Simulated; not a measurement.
# AlN: band-structure calculation

AlN (4 atoms in the cell), computed with DFT, PBEsol, all-electron LAPW, scalar-relativistic, no spin polarisation.

The structure derives from an entry of the Crystallography Open Database. Figures and captions count atoms from 1; the log counts them from 0 in places.

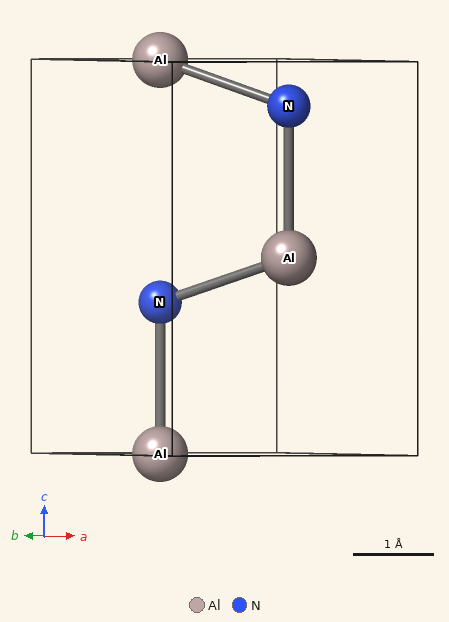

Fig. 1: The structure (ball-and-stick view of the cell of the calculation, seen at an oblique angle). An atom can appear more than once, as a periodic image. Near neighbours in the periodic cell (some may lie outside the picture): Al has 4 N at 1.89 to 1.92 Å; N has 4 Al at 1.89 to 1.92 Å.

Summary

```csv
quantity,value
outcome,converged
space group (tolerance 0.01 Å),P6₃mc (186)
electrons in bands (core shells apart),36
free energy,−16164.2628 eV
Fermi energy,10.706 eV
gap on the k-point mesh,4.08 eV
pressure,0.42 GPa
largest force (length of the vector),0.177 eV/Å
hardware,"1 thread of Arm Neoverse V1, 112 GiB of memory available, shared host"
wall time,72 s
peak memory,0.37 GiB
```

Input file
```yaml
crystal:
  lattice:
    - [3.1110021516, 0.0, 0.0]
    - [-1.5555010758, 2.6942068945, 0.0]
    - [0.0, 0.0, 4.978]
  atoms:
    - { symbol: Al, position: [0.3333333333, 0.6666666667, 0.0] }
    - { symbol: Al, position: [0.6666666667, 0.3333333333, 0.5] }
    - { symbol: "N", position: [0.3333333333, 0.6666666667, 0.385] }
    - { symbol: "N", position: [0.6666666667, 0.3333333333, 0.885] }
kpoints:
  mp_grid: { grid: [10, 10, 6] }
  band_path:
    path:
      - [0.0, 0.0, 0.0]
      - [0.5, 0.0, 0.0]
      - [0.3333333333, 0.3333333333, 0.0]
      - [0.0, 0.0, 0.0]
      - [0.0, 0.0, 0.5]
      - [0.5, 0.0, 0.5]
      - [0.3333333333, 0.3333333333, 0.5]
      - [0.0, 0.0, 0.5]
      - [0.5, 0.0, 0.5]
    npoints: 14
scf:
  occupations: { method: fermi_dirac, width: 0.03 }
hamiltonian:
  xc: pbesol
  pseudopotentials: { kind: all_electron, lapw: { basis_error: 0.001 } }
output:
  forces: true
  stress: true
  eigenvalues: true
  fatbands: true
  populations: true
  dos: { projected: true, de: 0.2, e_range: [-14, 8] }
```

Command:
```bash
dft run input.yaml --threads 1 --pin off --max-ram 4096MiB --backend cpu --events-out ev --progress --plain --runs-dir out
```

What the program printed
```
Al: projections on atomic orbitals take those of the free atom 1s2 2s2 2p6 3s2 3p1, of charge +0.00 (hamiltonian.pseudopotentials.projection_atoms)
N: projections on atomic orbitals take those of the free atom 1s2 2s2 2p3, of charge +0.00 (hamiltonian.pseudopotentials.projection_atoms)
LAPW: plane waves up to 9.992 Å⁻¹, error target 1.0e-3 eV per atom; small_component_spin mean_spin; N in spheres of 0.904 Å, 7 of its electrons in bands, Dirac shells []; Al in spheres of 0.981 Å, 11 of its electrons in bands, Dirac shells [] (how accurate: hamiltonian.pseudopotentials.lapw.basis_error, Limitations)
Engine: dft, aarch64-unknown-linux-gnu
Pseudopotentials: kind: all_electron
Pseudopotential: Al, LAPW, valence charge 11, lapw/all_electron/scalar/gaussian/Al, Koelling and Harmon's equation, gaussian nucleus
Pseudopotential: N, LAPW, valence charge 7, lapw/all_electron/scalar/gaussian/N, Koelling and Harmon's equation, gaussian nucleus
Functional definition: PBEsol
  exchange = pbesol_x
  correlation = pbesol_c
Crystal: 4 atoms, lattice volume = 41.724 Å³
Basis set: ecut = 380.42351255811803 eV, 699 PW (Γ), exchange–correlation at level 2
Bands: 22, of which v1, the nominal top of the filled ones, is band 18 counted from 1 (17 counted from 0)
Symmetry: 12 space group operations
Space group: P63mc (ITA 186), of the structure as read, at distance tolerance 3.5e-5 Å
k-points: 56 of 600 (time reversal used)
Non-local potential: Al, projectors of the file, none
Non-local potential: N, projectors of the file, none
Initial density: superposition of atomic densities (chi_scale 0.1, normalization cell, long waves kept (reshape's long-wave potential 0.00 eV rms))
Initial wavefunctions: plane waves of lowest kinetic energy (no species holds an atomic orbital)
Functional: x = pbesol(κ = 0.804, μ = 0.12345679012345678), c = pbesol(β = 0.046)
iter 1 solved again at ethr=2.98e-2 eV; its pass at ethr=1.00e-1 eV (dr2=1.07e1 eV) is discarded
SCF iter   1: F=—  HF=-16168.880498 eV  |F-HF|=—  |Δ(HF+E_count)|=         —  Δρ=1.47e-1  dr2=1.07e1  ethr=2.98e-2  ⟨swp⟩=2.0  Hψ=8459  notcnv=0
preconditioner: auto → Resta (q_TF=auto, 2.662 Å⁻¹)  ε∞=3.5  [insulator: Δε(μ)=5.818 eV  Ē_g=14.585 eV  σ=0.030 eV  W_gap=1.00  n_scr=22 (ndim 8)  ℏωp=23.0 eV  f_vac=0.000  D(μ)=0.00/eV (n_scr^D=0)  ε∞_Penn≈3.5]
iter 2 solved again at ethr=1.20e-3 eV; its pass at ethr=2.98e-2 eV (dr2=4.33e-1 eV) is discarded
SCF iter   2: F=—  HF=-16164.399077 eV  |F-HF|=—  |Δ(HF+E_count)|=    4.48e0  Δρ=3.42e-2  dr2=4.32e-1  ethr=1.20e-3  ⟨swp⟩=2.2  Hψ=6594  notcnv=0  defer=1
SCF iter   3: F=—  HF=-16164.313610 eV  |F-HF|=—  |Δ(HF+E_count)|=         —  Δρ=2.60e-2  dr2=3.34e-1  ethr=1.20e-3  ⟨swp⟩=2.0  Hψ=3752  notcnv=0
the basis was enlarged: its passes take 533.0 KiB over the memory plan, 1 of 1 planned eigensolver slots
SCF iter   4: F=—  HF=-16164.267775 eV  |F-HF|=—  |Δ(HF+E_count)|=   4.58e-2  Δρ=8.01e-3  dr2=2.63e-2  ethr=9.27e-4  ⟨swp⟩=2.0  Hψ=3640  notcnv=0
SCF iter   5: F=—  HF=-16164.262814 eV  |F-HF|=—  |Δ(HF+E_count)|=   4.96e-3  Δρ=1.66e-3  dr2=1.24e-3  ethr=7.30e-5  ⟨swp⟩=2.0  Hψ=3696  notcnv=0
SCF iter   6: F=—  HF=-16164.262777 eV  |F-HF|=—  |Δ(HF+E_count)|=   3.72e-5  Δρ=3.23e-4  dr2=5.98e-5  ethr=3.45e-6  ⟨swp⟩=2.0  Hψ=3561  notcnv=0
SCF iter   7: F=—  HF=-16164.262790 eV  |F-HF|=—  |Δ(HF+E_count)|=   1.28e-5  Δρ=2.43e-5  dr2=2.66e-7  ethr=1.66e-7  ⟨swp⟩=3.0  Hψ=3770  notcnv=0
SCF iter   8: F=-16164.262790 eV  HF=-16164.262790 eV  |F-HF|=3.34e-9  |Δ(HF+E_count)|=   1.58e-8  Δρ=5.28e-6  dr2=1.12e-8  ethr=7.40e-10  ⟨swp⟩=3.0  Hψ=3718  notcnv=0
SCF 1 converged in 8 iterations: F = -16164.262790 eV  dr2 = 1.12e-8
```

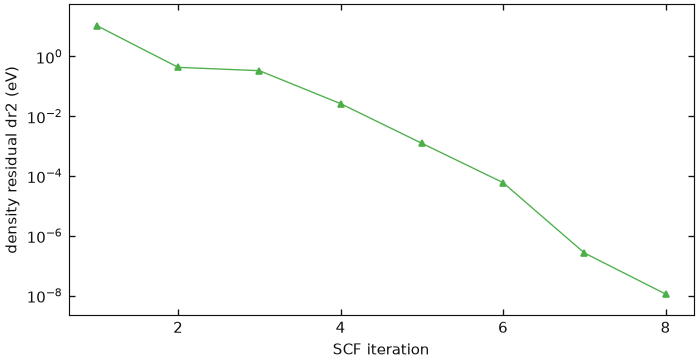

Fig. 2: Convergence of the self-consistent field: density residual dr2 against the SCF iteration. The residual falls at every step.

```
NSCF: frozen V_eff on 113 k-points
SCF converged after 8 iterations
Free energy (F): -16164.262790 eV
Harris-Foulkes:  -16164.262790 eV  (|F-HF|=3.34e-9)
Internal energy: -16164.262790 eV  (E = F + TS)
E sigma→0 (E₀):  -16164.262790 eV
Fermi energy:    10.705507 eV
--- Per-component energies (eV) ---
  E_band       = -2405.865276
  E_kinetic    = 16179.056840
  E_xc         = -1356.207348
  E_electrostatic = -30987.112281  (all electrons and nuclei)
  E_smearing   = -0.000000  (= −TS)
  E_closure    = 0.000000  (closes the sum)
  E_atoms      = -16132.961984  (free atoms, spherical and without spin; not in F)
  Σ components = -16164.262790   (vs F -16164.262790, Δ=0.00e0)
  Basis errors (estimates in eV, not in F): energy 5.0e-4 per atom: plane waves 4.6e-4 (2.8e-4 summed), levels above the bands 2.0e-121, relativity 2.1e-8, radial functions 4.4e-5, core shells 4.6e-12; eigenvalues (radial functions only) 1.4e-6; not estimated: angular momenta, meshes, grids; target (lapw.basis_error) 1.0e-3; muffin-tin radii N 0.904 Å, Al 0.981 Å
--- Forces (eV/Å), atoms counted from 1 ---
  atom   1  Al    -0.00000000    -0.00000000     0.17714350
  atom   2  Al    -0.00000000     0.00000000     0.17714350
  atom   3  N      0.00000000    -0.00000000    -0.17714547
  atom   4  N      0.00000000     0.00000000    -0.17714547
  max |Σ_I F_I| component: 3.94e-6 eV/Å
--- Stress (GPa, compression-positive) ---
        1.071338      -0.000000       0.000000
        0.000000       1.071338       0.000000
        0.000000       0.000000      -0.873512
  P = ⅓ Tr σ = 0.4231 GPa (4.231 kbar)
--- Band table (eV; the first three rows and the last of 56) ---
  k-point 0: bands = ["-363.5167", "-363.5167", "-91.5621", "-91.5611", "-53.2609", "-53.2497", "-53.2380", "-53.2380", "-53.2361", "-53.2361", "-6.5773", "-4.3872", "2.5565", "7.7026", "7.7026", "8.3604", "8.3604", "8.6541", "12.7385", "15.1762", "19.1533", "19.6278"]
  k-point 1: bands = ["-363.5167", "-363.5167", "-91.5620", "-91.5611", "-53.2601", "-53.2504", "-53.2379", "-53.2379", "-53.2362", "-53.2362", "-6.4694", "-4.6005", "2.9347", "7.7443", "7.7443", "8.0350", "8.3139", "8.3139", "13.2434", "15.2453", "18.9721", "19.5966"]
  k-point 2: bands = ["-363.5167", "-363.5167", "-91.5619", "-91.5613", "-53.2581", "-53.2525", "-53.2375", "-53.2375", "-53.2366", "-53.2366", "-6.1563", "-5.1057", "3.9243", "6.7211", "7.8598", "7.8598", "8.1887", "8.1887", "14.2045", "15.3154", "18.6754", "19.6261"]
  k-point 55: bands = ["-363.5167", "-363.5167", "-91.5610", "-91.5610", "-53.2553", "-53.2553", "-53.2425", "-53.2425", "-53.2414", "-53.2414", "-4.0148", "-4.0148", "3.6229", "3.6229", "4.8827", "4.8827", "7.7954", "7.7954", "15.5628", "15.5628", "16.7076", "16.7076"]
--- Löwdin populations: 4 sites ---
  site symbol       q [e]
     0     Al     11.9677
     1     Al     11.9677
     2      N      7.9661
     3      N      7.9661
  spilling = 0.003309 (of n_electrons = 40.000000)
```

File dos.tsv
```
# E-E_F[eV]	g_bin_mean(E)[states/eV]	N(E)
# format = dft-dos/2
# fermi_ev = 10.705507
# fermi_mp_grid = 10 10 6
# fermi_mp_shift = 0 0 0
# g_bin_mean(E): the states in a bin one row spacing wide, centred on E, divided by that spacing. States that the method places at a single energy (under output.dos.method: tetrahedron, those of a tetrahedron whose four corners have one energy) are counted whole in the row whose bin holds that energy (on the edge of two bins, in the lower row). The sum of g_bin_mean over a run of rows, times the row spacing, is the number of states from half a spacing under the first of them to half a spacing over the last (a plain sum, not the trapezoid rule).
-14.000000	0.000000e0	2.400000e1
-13.800000	0.000000e0	2.400000e1
-13.600000	0.000000e0	2.400000e1
-13.400000	0.000000e0	2.400000e1
-13.200000	0.000000e0	2.400000e1
-13.000000	0.000000e0	2.400000e1
-12.800000	0.000000e0	2.400000e1
-12.600000	0.000000e0	2.400000e1
-12.400000	0.000000e0	2.400000e1
-12.200000	0.000000e0	2.400000e1
-12.000000	0.000000e0	2.400000e1
-11.800000	0.000000e0	2.400000e1
-11.600000	0.000000e0	2.400000e1
-11.400000	0.000000e0	2.400000e1
-11.200000	0.000000e0	2.400000e1
-11.000000	0.000000e0	2.400000e1
-10.800000	0.000000e0	2.400000e1
-10.600000	0.000000e0	2.400000e1
-10.400000	0.000000e0	2.400000e1
-10.200000	0.000000e0	2.400000e1
-10.000000	0.000000e0	2.400000e1
-9.800000	0.000000e0	2.400000e1
-9.600000	0.000000e0	2.400000e1
-9.400000	0.000000e0	2.400000e1
-9.200000	0.000000e0	2.400000e1
-9.000000	0.000000e0	2.400000e1
-8.800000	0.000000e0	2.400000e1
-8.600000	0.000000e0	2.400000e1
-8.400000	0.000000e0	2.400000e1
-8.200000	4.596705e-4	2.400000e1
-8.000000	4.935623e-2	2.400259e1
-7.800000	4.183203e-1	2.403014e1
-7.600000	1.299103e0	2.420770e1
-7.400000	1.751972e0	2.451872e1
-7.200000	2.642064e0	2.493154e1
-7.000000	3.428569e0	2.559883e1
-6.800000	1.947097e0	2.613410e1
-6.600000	1.430880e0	2.645362e1
-6.400000	1.628238e0	2.674753e1
-6.200000	1.691238e0	2.710728e1
-6.000000	8.764615e-1	2.734786e1
-5.800000	1.023587e0	2.752589e1
-5.600000	1.572361e0	2.778137e1
-5.400000	1.811910e0	2.813186e1
-5.200000	1.437622e0	2.846337e1
-5.000000	1.548749e0	2.874258e1
-4.800000	1.934182e0	2.910215e1
-4.600000	1.989201e0	2.949453e1
-4.400000	2.129702e0	2.990385e1
-4.200000	2.388280e0	3.035740e1
-4.000000	2.660596e0	3.085469e1
-3.800000	2.820111e0	3.140255e1
-3.600000	2.951484e0	3.199548e1
-3.400000	3.279706e0	3.259346e1
-3.200000	4.221163e0	3.335084e1
-3.000000	4.914299e0	3.428329e1
-2.800000	3.153395e0	3.512983e1
-2.600000	1.775149e0	3.559357e1
-2.400000	1.008899e0	3.588348e1
-2.200000	2.120409e-1	3.598669e1
-2.000000	3.802300e-3	3.600000e1
-1.800000	0.000000e0	3.600000e1
-1.600000	0.000000e0	3.600000e1
-1.400000	0.000000e0	3.600000e1
-1.200000	0.000000e0	3.600000e1
-1.000000	0.000000e0	3.600000e1
-0.800000	0.000000e0	3.600000e1
-0.600000	0.000000e0	3.600000e1
-0.400000	0.000000e0	3.600000e1
-0.200000	0.000000e0	3.600000e1
0.000000	0.000000e0	3.600000e1
0.200000	0.000000e0	3.600000e1
0.400000	0.000000e0	3.600000e1
0.600000	0.000000e0	3.600000e1
0.800000	0.000000e0	3.600000e1
1.000000	0.000000e0	3.600000e1
1.200000	0.000000e0	3.600000e1
1.400000	0.000000e0	3.600000e1
1.600000	0.000000e0	3.600000e1
1.800000	0.000000e0	3.600000e1
2.000000	6.721720e-5	3.600000e1
2.200000	4.184984e-3	3.600021e1
2.400000	1.849906e-2	3.600221e1
2.600000	4.532413e-2	3.600822e1
2.800000	9.442571e-2	3.602044e1
3.000000	3.701091e-1	3.605822e1
3.200000	8.902947e-1	3.618037e1
3.400000	1.474100e0	3.642103e1
3.600000	1.697597e0	3.674938e1
3.800000	2.067060e0	3.711176e1
4.000000	2.382611e0	3.756955e1
4.200000	2.275636e0	3.804914e1
4.400000	1.759078e0	3.845570e1
4.600000	1.396699e0	3.875500e1
4.800000	1.354597e0	3.903348e1
5.000000	1.215541e0	3.929264e1
5.200000	1.062569e0	3.951834e1
5.400000	8.997094e-1	3.971614e1
5.600000	7.841995e-1	3.988395e1
5.800000	2.015494e-1	3.998007e1
6.000000	5.254522e-1	4.003809e1
6.200000	1.124529e0	4.020307e1
6.400000	1.886017e0	4.049138e1
6.600000	2.532355e0	4.095211e1
6.800000	1.968549e0	4.143235e1
7.000000	1.588032e0	4.176811e1
7.200000	1.666796e0	4.207519e1
7.400000	2.967321e0	4.254265e1
7.600000	2.896456e0	4.314568e1
7.800000	1.884434e0	4.363944e1
8.000000	7.134823e-1	4.391027e1
```

File populations.tsv
```
# site	symbol	l	j	q
# orbitals = lowdin
# n_electrons = 40.000000
# spilling = 0.003309
# projection_atom_Al: 1s2 2s2 2p6 3s2 3p1
# projection_atom_N: 1s2 2s2 2p3
0	Al	0_1S	-	1.999725
0	Al	0_2S	-	1.976741
0	Al	0_3S	-	0.600621
0	Al	1_2P	-	5.991799
0	Al	1_3P	-	1.398822
1	Al	0_1S	-	1.999725
1	Al	0_2S	-	1.976741
1	Al	0_3S	-	0.600621
1	Al	1_2P	-	5.991799
1	Al	1_3P	-	1.398822
2	N	0_1S	-	1.994403
2	N	0_2S	-	1.403342
2	N	1_2P	-	4.568365
3	N	0_1S	-	1.994403
3	N	0_2S	-	1.403342
3	N	1_2P	-	4.568365
```

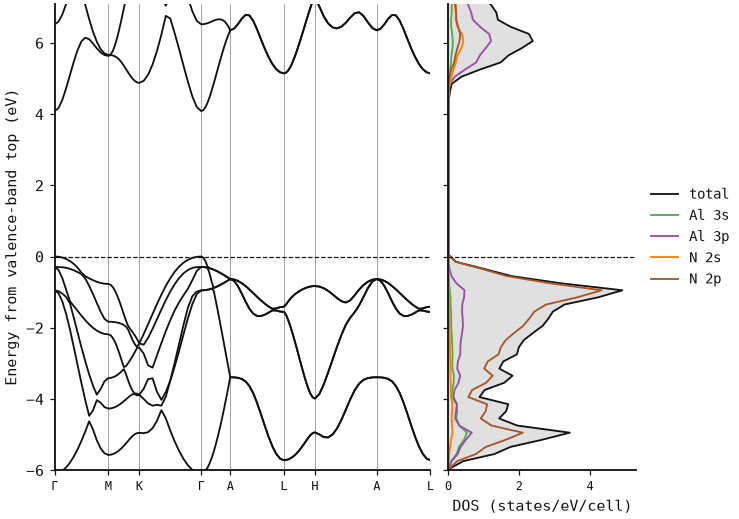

Fig. 3: Band structure along Γ–M–K–Γ–A–L–H–A–L and density of states (projected on atomic shells), with energies from the valence-band top. There is a gap of 4.08 eV on this path, direct, at Γ.

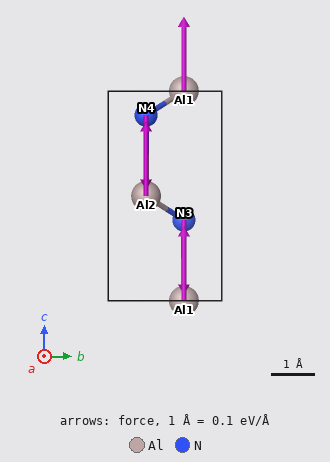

Fig. 4: Forces on the atoms as pink arrows (ball-and-stick view of the cell of the calculation, along the a axis; atoms are numbered from 1 in the order of the input). The largest act on N3, N4 (0.18 eV/Å); Al1, Al2 (0.18 eV/Å). The geometry is not a stationary point of this energy.
